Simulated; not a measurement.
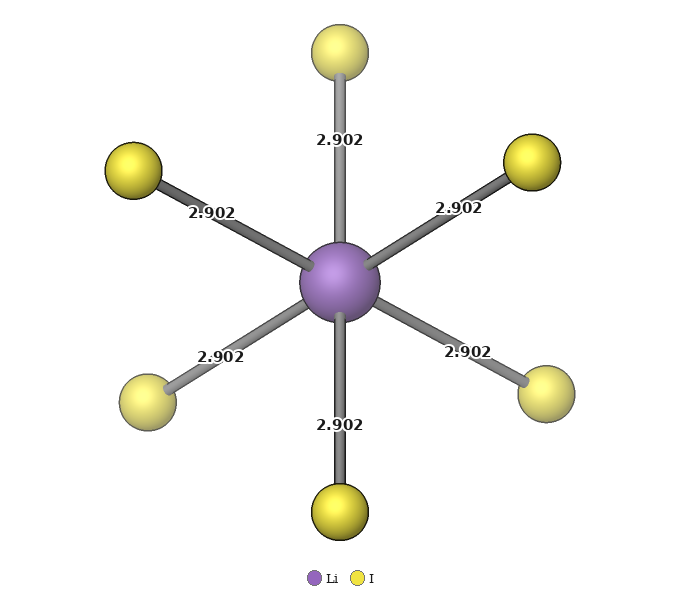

The surroundings of site Li1 (at 0.000, 0.000, 0.000) in LiI (Fm-3m, No. 225), with bond lengths in Å.

Origin of the cell: the end point of a relaxation with DFT LDA, scalar-relativistic, plane waves, PAW.

```xyz
8
Lattice="5.8033 0.0000 0.0000 0.0000 5.8033 0.0000 0.0000 0.0000 5.8033" Properties=species:S:1:pos:R:3 pbc="T T T"
Li    0.0000    0.0000    0.0000
I     2.9016    0.0000    0.0000
Li    0.0000    2.9016    2.9016
I     2.9016    2.9016    2.9016
Li    2.9016    0.0000    2.9016
I     0.0000    0.0000    2.9016
Li    2.9016    2.9016    0.0000
I     0.0000    2.9016    0.0000
```

Bond valence s = exp((R0 − d)/b), R0 fitted to published crystal structures with b = 0.37 Å; R0 in Å: Li+–I 2.334.

> Calculate the bond-valence sum of Li1 from the bonds drawn.

6 × 0.215 = 1.29 v.u., against a formal valence of 1: overbonded (bonds short for this ion) by 0.29.

> And over the whole structure?

```tsv
site	x, y, z	formal valence	bond-valence sum	difference
Li1	0.000, 0.000, 0.000	+1	1.29	0.29
I1	0.500, 0.000, 0.000	−1	1.29	0.29
```

These sums include all anions within 5 Å. The global instability index (root mean square of the differences over all atoms) is 0.29 v.u.: above 0.2, which by the usual rule of thumb marks a strained structure, or a parameter that doesn't suit the bond. Cells relaxed with LDA tend to have short bonds, which raises the sums.

The LDA cell relaxation behind this (2 atoms in its input) took 4.9 s (wall time) on one thread of Arm Neoverse V2, with a peak memory of 0.3 GiB. Launch command: `dft run input.yaml --threads 1 --pin off --max-ram 3584MiB --backend cpu --events-out ev --progress --plain --runs-dir out`. The host was shared with other jobs. The program was a development build.
